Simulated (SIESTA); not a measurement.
**Energy of Sb along an even scaling of the cell**

System: Sb (Im-3m, 1 atom in the cell).
Method: Kohn-Sham DFT of a periodic cell, LDA, PseudoDojo 0.4 standard, converted to PSML, no spin polarisation (SIESTA 5.4.2).

The 7 runs differ only in the geometry, by an even scaling of the cell at fixed fractional positions. The structure derives from a Materials Project entry.

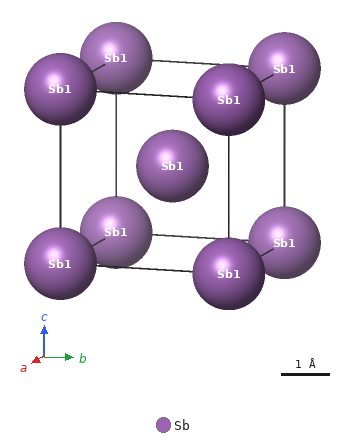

Figure 1. The structure of run 4 (spheres-only view of the cell 2 times as large as that of the calculation, set on its symmetry axes, seen slightly off an axis; atoms are numbered from 1 in the order of the input). An atom can appear more than once, as a periodic image.

### Input of run 4
```
SystemName                      Sb
SystemLabel                     Sb
NumberOfSpecies                 1
NumberOfAtoms                   1
%block ChemicalSpeciesLabel
  1  51 Sb
%endblock ChemicalSpeciesLabel

LatticeConstant                 1.0 Ang
%block LatticeVectors
    -1.8713408863     1.8713408863     1.8713408863
     1.8713408863    -1.8713408863     1.8713408863
     1.8713408863     1.8713408863    -1.8713408863
%endblock LatticeVectors
AtomicCoordinatesFormat         Fractional
%block AtomicCoordinatesAndAtomicSpecies
     0.0000000000     0.0000000000     0.0000000000  1  Sb
%endblock AtomicCoordinatesAndAtomicSpecies

%block kgrid.MonkhorstPack
   10   0   0  0.0
    0  10   0  0.0
    0   0  10  0.0
%endblock kgrid.MonkhorstPack
XC.Functional                   LDA
XC.Authors                      PW92
PAO.BasisSize                   DZP
PAO.EnergyShift                 0.003 Ry
Mesh.Cutoff                     500 Ry
OccupationFunction              FD
ElectronicTemperature           0.05 eV
MaxSCFIterations                120
SCF.MustConverge                false
SCF.Mixer.Method                Pulay
SCF.Mixer.Weight                0.25
SCF.Mixer.History               8
SCF.DM.Tolerance                5.0e-05
SCF.H.Tolerance                 1.0e-03 eV
WriteForces                     true
Charge.Mulliken                 end
BandLinesScale                  ReciprocalLatticeVectors
%block BandLines
    1    0.000000   0.000000   0.000000  \Gamma
   17    0.500000  -0.500000   0.500000  H
   12    0.000000   0.000000   0.500000  N
   12    0.000000   0.000000   0.000000  \Gamma
   15    0.250000   0.250000   0.250000  P
   15    0.500000  -0.500000   0.500000  H
    1    0.250000   0.250000   0.250000  P
    9    0.000000   0.000000   0.500000  N
%endblock BandLines
%block PAO.Basis
  Sb 4
  n=5 0 2
    5.972 0.000
  n=5 1 2
    7.827 0.000
  n=4 2 2
    3.490 0.000
  n=5 2 1
    7.827
%endblock PAO.Basis
```

Command:
```bash
siesta Sb.fdf > Sb.out 2>&1
```

Run 6 has the same physical settings and fractional positions; its lattice vectors (Å) are:
```
  -1.895967    1.895967    1.895967
   1.895967   -1.895967    1.895967
   1.895967    1.895967   -1.895967
```

### Results, with one run withheld

| run | volume per atom (Å³) | free energy per atom, from the lowest run given (meV) | pressure (GPa) |
| --- | --- | --- | --- |
| 1 | 24.640 | 28.46 | 5.62 |
| 2 | 25.165 | 13.27 | 3.73 |
| 3 | 25.689 | 3.90 | 2.00 |
| 4 | 26.213 | 0.00 | 0.43 |
| 5 | 26.737 | 0.88 | −0.97 |
| 6 | 27.262 | ? | ? |
| 7 | 27.786 | 15.34 | −3.37 |

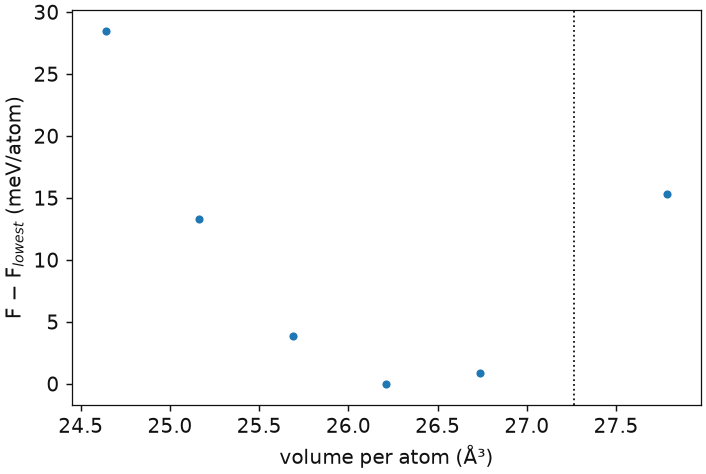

Figure 2. Free energy per atom of the runs given; the dotted line marks run 6.

Fit the runs given and predict run 6.

A cubic polynomial in V^(−2/3) (the Birch–Murnaghan form), fitted to the 6 runs given, misses them by at most 0.04 meV per atom. With x = V^(−2/3) − 0.11393 Å⁻², it reads F = 0.95951 + 2232.1 x + 1.0476e+06 x² + 2.3933e+05 x³ (meV per atom). At run 6 it gives 6.13 meV per atom, and the run itself gives 6.18. The slope of the fit gives a pressure −dF/dV of −2.23 GPa there, and the run prints −2.21 GPa. The fit has its minimum at 26.373 Å³ per atom, where V d²F/dV² gives 72 GPa: the bulk modulus at this level, since symmetry fixes the shape and the positions.

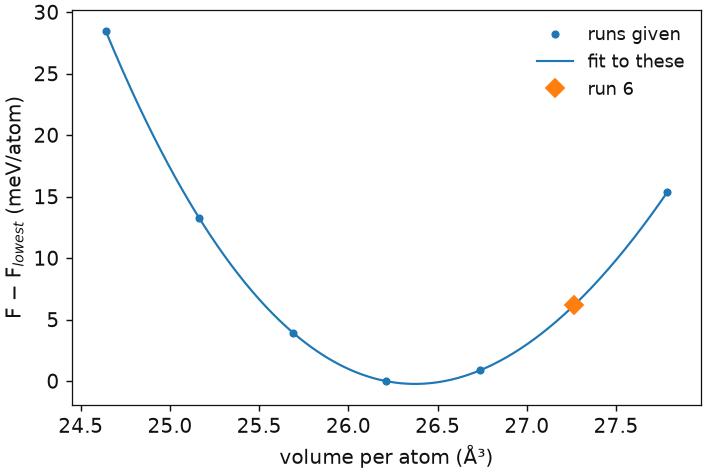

Figure 3. The fit and the withheld run.

### Some lines of the output (run 6)
```
[...]
outcell: Cell volume (Ang**3)        :     27.2616
stepf: Fermi-Dirac step function
siesta: Etot    =     -2468.548227
siesta: FreeEng =     -2468.556925
        iscf     Eharris(eV)        E_KS(eV)     FreeEng(eV)     dDmax    Ef(eV) dHmax(eV)
siesta: E_KS(eV) =            -2468.5722
siesta: E_KS - E_eggbox =     -2468.5722
siesta: Etot    =     -2468.572171
siesta: FreeEng =     -2468.580757
siesta:         Fermi =      -4.286248
siesta: Cell volume =         27.261644 Ang**3
    Orbital volume contribution        =           1.115642 eV
```

Notes: Points of doubt noted for this run: mulliken charges mean little with such far-reaching orbitals. With a small basis of atomic orbitals these values can differ much from converged plane-wave results.

Wall times: LDA band structure, 8.9 s on one thread of AMD EPYC 9R45 (Zen 5); LDA single point (6 runs), 10 to 13 s each on one thread of Arm Neoverse V2. Launch command of the longest: `siesta < Sb.fdf > Sb.out 2>&1`. Each time covers all that its run computed. The hosts were shared, so the times are rough.
